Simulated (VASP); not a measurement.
## Geometry relaxation, with input and output: ZrSiS (part 1 of 3)

The run: geometry relaxation of ZrSiS (P4/nmm, 6 atoms in the cell). Method and program: Kohn-Sham DFT of a periodic cell, PBE, VASP PAW PBE potentials, minimal, no spin polarisation (VASP 6.6.1).

The structure derives from an entry of the Crystallography Open Database.

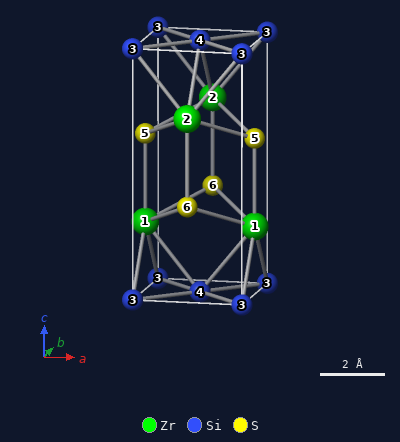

*The starting structure (ball-and-stick view of the cell of the calculation, seen slightly off an axis; atoms are numbered from 1 in the order of the input).*

Near neighbours in the crystal (not all of them lie inside the picture): Zr has 5 S at 2.67 to 2.85 Å and 4 Si at 2.82 Å; Si has 4 Si at 2.51 Å and 4 Zr at 2.82 Å; S has 5 Zr at 2.67 to 2.85 Å.

**Summary**

```tsv
quantity	value
outcome	converged
space group (tolerance 0.01 Å)	P4/nmm (129)
electrons treated	44
free energy	−43.3883 eV
Fermi energy	9.865 eV
gap on the k-point mesh	none (metallic)
pressure	0.02 GPa
final volume	102.49 Å³
largest force (length of the vector) at the end	0.004 eV/Å
final cell	a = 3.553 Å, b = 3.553 Å, c = 8.118 Å, α = 90.00°, β = 90.00°, γ = 90.00°
hardware	2 threads of Intel Xeon (Sapphire Rapids), 192 GiB of memory available, shared host
wall time	33 s (CPU time 58 s)
peak memory	0.14 GiB
```

**INCAR**
```
PREC     = Accurate       # precision mode
ENCUT    = 300            # plane-wave cutoff, eV
EDIFF    = 1E-7           # SCF threshold, eV
ISMEAR   = 1              # smearing method
SIGMA    = 0.1            # smearing width, eV
LREAL    = F              # projectors in reciprocal space
LASPH    = T              # aspherical terms in the spheres
NELM     = 80             # most SCF steps
ALGO     = Normal         # electronic algorithm
ISIF     = 3              # what is computed and relaxed
LWAVE    = F              # write WAVECAR
LCHARG   = F              # write CHGCAR
GGA      = PE             # functional
IBRION   = 2              # ionic algorithm
NSW      = 90             # ionic steps
EDIFFG   = -0.005         # ionic threshold
KPAR     = 2
```

**KPOINTS**
```
Automatic mesh
0
Gamma
  5 5 3
```

**POSCAR**
```
ZrSiS                                   
1.0
    3.5543635652      0.0000000000      0.0000000000
    0.0000000000      3.5543635652      0.0000000000
    0.0000000000      0.0000000000      8.1110341328
  Zr              Si              S             
     2     2     2
Direct
     1.0000000000000000    0.5000000000000000    0.2695270150344135
     0.5000000000000000    0.0000000000000000    0.7304729849655864
     0.0000000000000000    1.0000000000000000    0.0000000000000000
     0.5000000000000000    0.5000000000000000    0.0000000000000000
     1.0000000000000000    0.5000000000000000    0.6202894188816563
     0.5000000000000000    0.0000000000000000    0.3797105811183438
```

Command:
```bash
cat potpaw_PBE.64/Zr_sv/POTCAR potpaw_PBE.64/Si/POTCAR potpaw_PBE.64/S/POTCAR > POTCAR
mpirun -np 2 vasp_std > vasp.out
```

**OSZICAR**
```
N       E                     dE             d eps       ncg     rms          rms(c)
DAV:   1     0.238082252751E+03    0.23808E+03   -0.16769E+04   640   0.105E+03
DAV:   2    -0.252317102718E+02   -0.26331E+03   -0.26015E+03   790   0.306E+02
DAV:   3    -0.453943052795E+02   -0.20163E+02   -0.20043E+02  1064   0.666E+01
DAV:   4    -0.463668498322E+02   -0.97254E+00   -0.97173E+00   880   0.144E+01
DAV:   5    -0.463962255215E+02   -0.29376E-01   -0.29372E-01   950   0.219E+00    0.218E+01
DAV:   6    -0.433704178523E+02    0.30258E+01   -0.15762E+01   720   0.173E+01    0.971E+00
DAV:   7    -0.433995995038E+02   -0.29182E-01   -0.97468E-01  1000   0.445E+00    0.458E+00
DAV:   8    -0.433890231847E+02    0.10576E-01   -0.87636E-02   808   0.158E+00    0.424E-01
DAV:   9    -0.433880805393E+02    0.94265E-03   -0.10462E-02   912   0.472E-01    0.229E-01
DAV:  10    -0.433882624201E+02   -0.18188E-03   -0.69065E-04   916   0.197E-01    0.691E-02
DAV:  11    -0.433883029871E+02   -0.40567E-04   -0.14764E-04   960   0.733E-02    0.313E-02
DAV:  12    -0.433882989744E+02    0.40127E-05   -0.34688E-05   780   0.352E-02    0.632E-03
DAV:  13    -0.433882981266E+02    0.84776E-06   -0.22743E-06   872   0.797E-03    0.231E-03
DAV:  14    -0.433882983956E+02   -0.26894E-06   -0.49095E-07   696   0.347E-03    0.166E-03
DAV:  15    -0.433882981902E+02    0.20544E-06   -0.49717E-08   456   0.155E-03    0.359E-04
DAV:  16    -0.433882982060E+02   -0.15815E-07   -0.90213E-09   406   0.504E-04
   1 F= -.43388298E+02 E0= -.43388982E+02  d E =-.433883E+02
       N       E                     dE             d eps       ncg     rms          rms(c)
DAV:   1    -0.433883837194E+02   -0.85529E-04   -0.46011E-03   652   0.465E-01    0.644E-02
DAV:   2    -0.433883416312E+02    0.42088E-04   -0.21632E-04   796   0.933E-02    0.287E-02
DAV:   3    -0.433883248476E+02    0.16784E-04   -0.32426E-05   816   0.376E-02    0.119E-02
DAV:   4    -0.433883225456E+02    0.23019E-05   -0.88061E-06  1024   0.152E-02    0.566E-03
DAV:   5    -0.433883217432E+02    0.80246E-06   -0.87678E-07   952   0.478E-03    0.266E-03
DAV:   6    -0.433883212534E+02    0.48977E-06   -0.12578E-07   488   0.203E-03    0.655E-04
DAV:   7    -0.433883211507E+02    0.10276E-06   -0.32303E-08   382   0.104E-03    0.376E-04
DAV:   8    -0.433883211212E+02    0.29419E-07   -0.14452E-08   366   0.660E-04
   2 F= -.43388321E+02 E0= -.43388986E+02  d E =-.229153E-04
       N       E                     dE             d eps       ncg     rms          rms(c)
DAV:   1    -0.433883436087E+02   -0.22458E-04   -0.14699E-03   642   0.263E-01    0.364E-02
DAV:   2    -0.433883303939E+02    0.13215E-04   -0.68609E-05   788   0.526E-02    0.162E-02
DAV:   3    -0.433883251287E+02    0.52652E-05   -0.10344E-05   814   0.212E-02    0.667E-03
DAV:   4    -0.433883242566E+02    0.87210E-06   -0.28032E-06  1020   0.860E-03    0.321E-03
DAV:   5    -0.433883237909E+02    0.46575E-06   -0.23668E-07   674   0.267E-03    0.146E-03
DAV:   6    -0.433883234986E+02    0.29225E-06   -0.74142E-08   370   0.154E-03    0.381E-04
DAV:   7    -0.433883234527E+02    0.45914E-07   -0.26415E-08   358   0.960E-04
   3 F= -.43388323E+02 E0= -.43388978E+02  d E =-.252467E-04
       N       E                     dE             d eps       ncg     rms          rms(c)
DAV:   1    -0.433883446755E+02   -0.21177E-04   -0.45488E-03   632   0.489E-01    0.407E-02
DAV:   2    -0.433883417211E+02    0.29544E-05   -0.14427E-04   806   0.821E-02    0.153E-02
DAV:   3    -0.433883370684E+02    0.46527E-05   -0.11668E-05   950   0.199E-02    0.699E-03
DAV:   4    -0.433883367930E+02    0.27540E-06   -0.25663E-06   830   0.865E-03    0.342E-03
DAV:   5    -0.433883370603E+02   -0.26735E-06   -0.50064E-07   838   0.375E-03    0.205E-03
DAV:   6    -0.433883374178E+02   -0.35748E-06   -0.69029E-08   366   0.163E-03    0.552E-04
DAV:   7    -0.433883375373E+02   -0.11947E-06   -0.26741E-08   354   0.960E-04    0.220E-04
DAV:   8    -0.433883375511E+02   -0.13845E-07   -0.10134E-08   354   0.575E-04
   4 F= -.43388338E+02 E0= -.43388978E+02  d E =-.140984E-04
       N       E                     dE             d eps       ncg     rms          rms(c)
DAV:   1    -0.433883412343E+02   -0.36970E-05   -0.95201E-04   632   0.224E-01    0.186E-02
DAV:   2    -0.433883405628E+02    0.67153E-06   -0.30066E-05   806   0.375E-02    0.698E-03
DAV:   3    -0.433883395800E+02    0.98281E-06   -0.24614E-06   958   0.913E-03    0.317E-03
DAV:   4    -0.433883396159E+02   -0.35915E-07   -0.52032E-07   706   0.393E-03
   5 F= -.43388340E+02 E0= -.43388974E+02  d E =-.161632E-04
       N       E                     dE             d eps       ncg     rms          rms(c)
DAV:   1    -0.433883430455E+02   -0.34655E-05   -0.37972E-03   628   0.447E-01    0.370E-02
DAV:   2    -0.433883403646E+02    0.26809E-05   -0.11978E-04   806   0.748E-02    0.138E-02
DAV:   3    -0.433883365458E+02    0.38188E-05   -0.99348E-06   948   0.183E-02    0.649E-03
DAV:   4    -0.433883364225E+02    0.12330E-06   -0.21246E-06   814   0.788E-03    0.328E-03
DAV:   5    -0.433883367103E+02   -0.28776E-06   -0.46221E-07   828   0.355E-03    0.199E-03
DAV:   6    -0.433883370608E+02   -0.35046E-06   -0.51898E-08   364   0.143E-03    0.501E-04
DAV:   7    -0.433883371721E+02   -0.11137E-06   -0.21453E-08   354   0.828E-04    0.191E-04
DAV:   8    -0.433883371833E+02   -0.11219E-07   -0.79976E-09   350   0.505E-04
   6 F= -.43388337E+02 E0= -.43388959E+02  d E =-.137306E-04
       N       E                     dE             d eps       ncg     rms          rms(c)
DAV:   1    -0.433883441660E+02   -0.69938E-05   -0.19719E-03   628   0.322E-01    0.269E-02
DAV:   2    -0.433883431922E+02    0.97377E-06   -0.62637E-05   802   0.540E-02    0.101E-02
DAV:   3    -0.433883412919E+02    0.19003E-05   -0.50742E-06   952   0.131E-02    0.458E-03
DAV:   4    -0.433883407964E+02    0.49559E-06   -0.11097E-06   796   0.569E-03    0.224E-03
DAV:   5    -0.433883405536E+02    0.24275E-06   -0.17231E-07   560   0.251E-03    0.130E-03
DAV:   6    -0.433883403318E+02    0.22182E-06   -0.75486E-08   356   0.148E-03    0.367E-04
DAV:   7    -0.433883402723E+02    0.59449E-07   -0.32368E-08   348   0.963E-04
   7 F= -.43388340E+02 E0= -.43388971E+02  d E =-.168196E-04
```

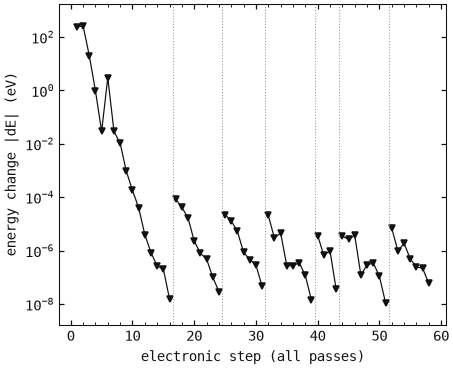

*Convergence of the self-consistent field: energy change |dE| against the electronic step. Each stretch between dotted lines is the SCF of one geometry step of a relaxation.*

The 7 ionic steps take 4 to 16 electronic steps each. The density is held fixed in the first few steps, and dE rises again when its update begins.

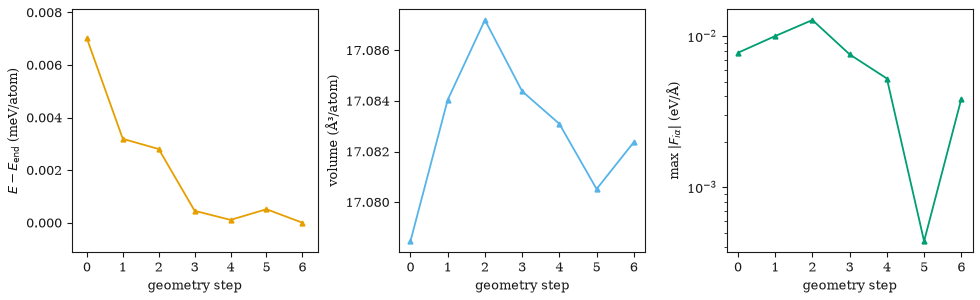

*Progress of the relaxation, step by step (steps are counted from 0).*

After 6 geometry steps the energy has fallen by next to nothing (0.0 meV per atom). The largest force component goes from 0.0078 to 0.0039 eV/Å. The atoms keep their places relative to the cell (all moves are under 0.005 Å). Distances before and after: Zr1–S5 2.845 → 2.850 Å. The space group stays P4/nmm (No. 129). (Atoms are counted from 1 in the order of the input.)

**Parts of OUTCAR**
```
PREC = Accurate
   ENCUT = 300
   EDIFF = 1E-7
   ISMEAR = 1
   LREAL = F
   LASPH = T
   NELM = 80
   ISIF = 3
   GGA = PE
   IBRION = 2
   NSW = 90
   EDIFFG = -0.005

 ion  position               nearest neighbor table
   1  0.000  0.500  0.270-   6 2.67   6 2.67   6 2.67   6 2.67   4 2.82   4 2.82   3 2.82   3 2.82
                             5 2.85
   2  0.500  0.000  0.730-   5 2.67   5 2.67   5 2.67   5 2.67   4 2.82   3 2.82   3 2.82   4 2.82
                             6 2.85
   3  0.000  0.000  0.000-   4 2.51   4 2.51   4 2.51   4 2.51   2 2.82   2 2.82   1 2.82   1 2.82

   4  0.500  0.500  0.000-   3 2.51   3 2.51   3 2.51   3 2.51   2 2.82   1 2.82   1 2.82   2 2.82

   5  0.000  0.500  0.620-   2 2.67   2 2.67   2 2.67   2 2.67   1 2.85
   6  0.500  0.000  0.380-   1 2.67   1 2.67   1 2.67   1 2.67   2 2.85

  LATTYP: Found a simple tetragonal cell.
 ALAT       =     3.5543635652
 C/A-ratio  =     2.2819933819

  Lattice vectors:

 A1 = (   3.5543635652,   0.0000000000,   0.0000000000)
 A2 = (   0.0000000000,   3.5543635652,   0.0000000000)
 A3 = (   0.0000000000,   0.0000000000,   8.1110341328)

Analysis of symmetry for initial positions (statically):
=====================================================================
 Subroutine PRICEL returns:
 Original cell was already a primitive cell.

 Routine SETGRP: Setting up the symmetry group for a
 simple tetragonal supercell.

 Subroutine GETGRP returns: Found 16 space group operations
 (whereof  8 operations were pure point group operations)
 out of a pool of 16 trial point group operations.

The static configuration has the point symmetry D_2d.
 The point group associated with its full space group is D_4h.

Analysis of symmetry for dynamics (positions and initial velocities):
=====================================================================
 Subroutine PRICEL returns:
 Original cell was already a primitive cell.

 Routine SETGRP: Setting up the symmetry group for a
 simple tetragonal supercell.

 Subroutine GETGRP returns: Found 16 space group operations
 (whereof  8 operations were pure point group operations)
 out of a pool of 16 trial point group operations.

The dynamic configuration has the point symmetry D_2d.
 The point group associated with its full space group is D_4h.

 Subroutine INISYM returns: Found 16 space group operations
 (whereof  8 operations are pure point group operations),
 and found     1 'primitive' translations

----------------------------------------------------------------------------------------

                                     Primitive cell

  volume of cell :     102.4708

  direct lattice vectors                    reciprocal lattice vectors
     3.554363565  0.000000000  0.000000000     0.281344320  0.000000000  0.000000000
     0.000000000  3.554363565  0.000000000     0.000000000  0.281344320  0.000000000
     0.000000000  0.000000000  8.111034133     0.000000000  0.000000000  0.123288841

  length of vectors
     3.554363565  3.554363565  8.111034133     0.281344320  0.281344320  0.123288841

  position of ions in fractional coordinates (direct lattice)
     0.000000000  0.500000000  0.269527015
     0.500000000  0.000000000  0.730472985
     0.000000000  0.000000000  0.000000000
     0.500000000  0.500000000  0.000000000
     0.000000000  0.500000000  0.620289419
     0.500000000  0.000000000  0.379710581

  ion indices of the primitive-cell ions
   primitive index   ion index
                 1           1
                 2           2
                 3           3
                 4           4
                 5           5
                 6           6

----------------------------------------------------------------------------------------

 KPOINTS: Automatic mesh

Automatic generation of k-mesh.
 Grid dimensions read from file:
 generate k-points for:    5    5    3

 Generating k-lattice:

  Cartesian coordinates                     Fractional coordinates (reciprocal lattice)
     0.056268864  0.000000000  0.000000000     0.200000000  0.000000000  0.000000000
     0.000000000  0.056268864  0.000000000     0.000000000  0.200000000  0.000000000
     0.000000000  0.000000000  0.041096280     0.000000000  0.000000000  0.333333333

  Length of vectors
     0.056268864  0.056268864  0.041096280

  Shift w.r.t. Gamma in fractional coordinates (k-lattice)
     0.000000000  0.000000000  0.000000000

 Subroutine IBZKPT returns following result:
 ===========================================

 Found     12 irreducible k-points:

 Following reciprocal coordinates:
            Coordinates               Weight
  0.000000  0.000000  0.000000      1.000000
  0.200000  0.000000  0.000000      4.000000
  0.400000  0.000000  0.000000      4.000000
  0.200000  0.200000  0.000000      4.000000
  0.400000  0.200000  0.000000      8.000000
  0.400000  0.400000  0.000000      4.000000
  0.000000  0.000000  0.333333      2.000000
  0.200000  0.000000  0.333333      8.000000
  0.400000  0.000000  0.333333      8.000000
  0.200000  0.200000  0.333333      8.000000
  0.400000  0.200000  0.333333     16.000000
  0.400000  0.400000  0.333333      8.000000
```
